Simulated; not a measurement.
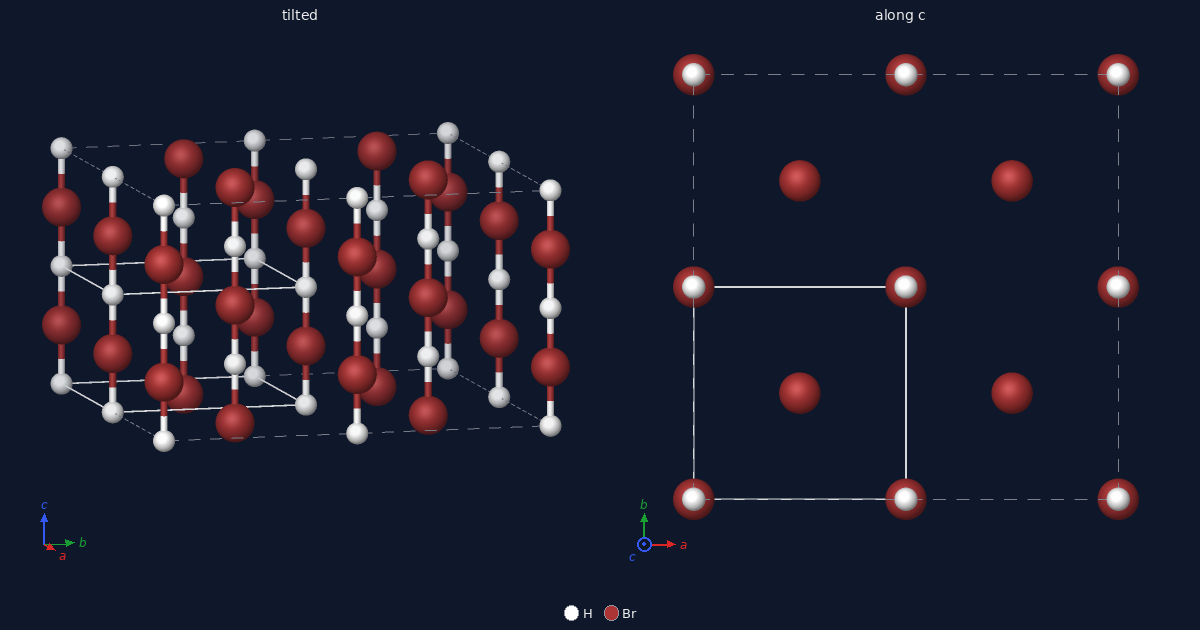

Shown here is a ball-and-stick view of the crystal, taken slightly off an axis and along the c axis. A 2×2×2 array of cells is drawn; the conventional unit cell has the solid edges.

HBr, space group I4/mmm (No. 139), a = 5.45 Å, b = 5.45 Å, c = 3.24 Å, α = 90.00°, β = 90.00°, γ = 90.00°.

Computational set-up: DFT PBEsol, scalar-relativistic, plane waves, PAW, an energy cutoff of 420 eV, a 6×6×8 grid in reciprocal space, Gaussian smearing of 0.02 eV, no spin polarisation.

**Metal or not?**

A semiconductor at this level, with a gap of 1.74 eV.

**State the hydrostatic pressure.**

The computed pressure is 2.5 GPa (compressed: it would expand). The stress isn't hydrostatic: its largest component is 7.4 GPa in size.

The model was built from a structure as deposited in the Crystallography Open Database. Earlier steps of the study, as a rule a relaxation of our own, may have changed the cell and positions, so they can lie some per cent off the listed ones. An electronic-structure calculation with the program was run on it.

Run time: the run behind this (4 atoms in its input, 2 SCF iterations) took 10 s of wall time on one thread of Arm Neoverse V2, with a peak memory of 0.34 GiB. Command: `dft run input.yaml --threads 1 --pin off --max-ram 2560MiB --backend cpu --events-out ev --progress --plain --runs-dir out`. The host was shared, and the program was a development build.
